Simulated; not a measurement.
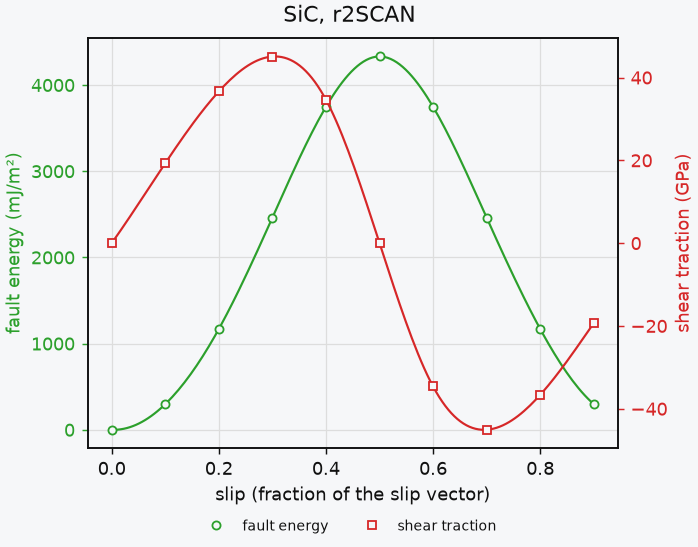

The plot gives the computed fault energy and shear traction against slip for SiC, space group P6_3mc (No. 186).

The given structure:
```
CELL_PARAMETERS angstrom
-3.07520 0.00000 0.00000
-1.53760 -2.66320 0.00000
0.00000 0.00000 10.09633
ATOMIC_POSITIONS crystal
Si 0.33333 0.33333 0.90605
Si 0.33333 0.33333 0.40605
Si 0.66667 0.66667 0.15605
Si 0.66667 0.66667 0.65605
C 0.33333 0.33333 0.09395
C 0.33333 0.33333 0.59395
C 0.66667 0.66667 0.34395
C 0.66667 0.66667 0.84395
```

Calculation: rigid slide of a crystal across a plane by tilting cell vector c, one fault a cell, unrelaxed, by plane-wave density functional theory with PAW datasets, free energies less that of the undisturbed cell; scalar-relativistic. Level: r2SCAN, no spin polarisation.

wave cutoff 500 eV; k mesh 8×8×3; occupations Gaussian; smearing width 0.05 eV; k shift (0, 0, 0) (mesh steps); start relaxed; height of the cut 0 (fraction of cell vector c); slip vector (1, 0) (multiples of cell vectors a and b).

The points at slip 0.6, 0.7, 0.8 and 0.9 follow from computed ones by symmetry.

> How high is the barrier to slip, and is there a metastable fault?

The highest fault energy among the points, a lower bound to the barrier to rigid slip along this vector, is 4330 mJ/m² at slip 0.5; no local minimum, hence no metastable fault, shows among the points.

> What does the shear traction do across the range?

It goes from 0.00 GPa at slip 0.0 to −19.31 GPa at 0.9, not monotonically, with a high of 45.07 GPa at 0.3 and a low of −45.07 GPa at 0.7.

> What does the calculation give for the spacing at cut?

1.9 Å.

Limits of the calculation: odd k mesh can miss points on the zone edge.

Time and hardware: 6 of the runs behind this (r2SCAN single point; inputs of 8 atoms) needed 3.8 to 20 s of wall time each (median 19 s), on 2 threads of Arm Neoverse V2. Launch command: `dft run input.yaml --threads 2 --pin off --max-ram 5120MiB --backend cpu --events-out ev --progress --plain --runs-dir out`. The hosts were shared, so the times are rough. The program was a development build.
